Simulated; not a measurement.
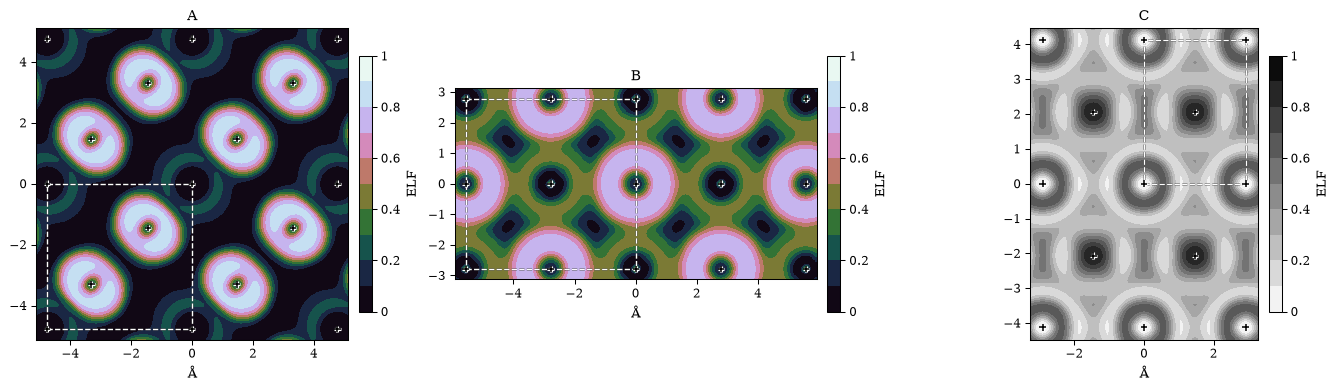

The ELF of 3 systems, each on a plane through atoms (crosses mark nuclei in the plane).

Level of theory: DFT PBEsol, scalar-relativistic, plane waves, PAW.

System 1: GeSe, the (001) plane of the conventional cell. Space group Fm-3m; a generated structure, not necessarily the stable one.

System 2: TiFe, the (101̄) plane of the conventional cell. Space group Pm-3m; computed without spin polarisation.

```yaml
crystal:
  lattice:
    - [2.91714, 0.00000, 0.00000]
    - [0.00000, 2.91714, 0.00000]
    - [0.00000, 0.00000, 2.91714]
  atoms:
    - { symbol: Ti, position: [0.50000, 0.50000, 0.50000] }
    - { symbol: Fe, position: [0.00000, 0.00000, 0.00000] }
```

System 3: SnO$_{2}$, the (001) plane of the conventional cell. Space group P4₂/mnm.

**Match each panel to its system.**

Panel A is system 3, SnO$_{2}$: the plane holds Sn and O. Sn–O (2.07 Å): the ELF peaks at about 0.80 in the valence shell of O, 0.6 Å from its nucleus, and is about 0.25 at the midpoint: no shared electron pair shows on this line. Panel B is system 1, GeSe: the plane holds Ge and Se. Ge–Se (2.78 Å): the ELF is about 0.50 at the midpoint. Panel C is system 2, TiFe: the plane holds Ti and Fe. Ti–Fe (2.53 Å): the ELF is about 0.25 at the midpoint; no shared electron pair shows on this line.

Time and hardware: 3 timed runs behind this (PBEsol cell relaxation; inputs of 2 to 6 atoms) took 6.7 to 12 s of wall time each, on 1 to 4 threads of various AMD EPYC, Arm Neoverse and Intel Xeon processors. Launch command of the longest: `dft run input.yaml --threads 1 --pin off --max-ram 2560MiB --backend cpu --events-out ev --progress --plain --runs-dir out`. The hosts were shared, and the program was a development build.
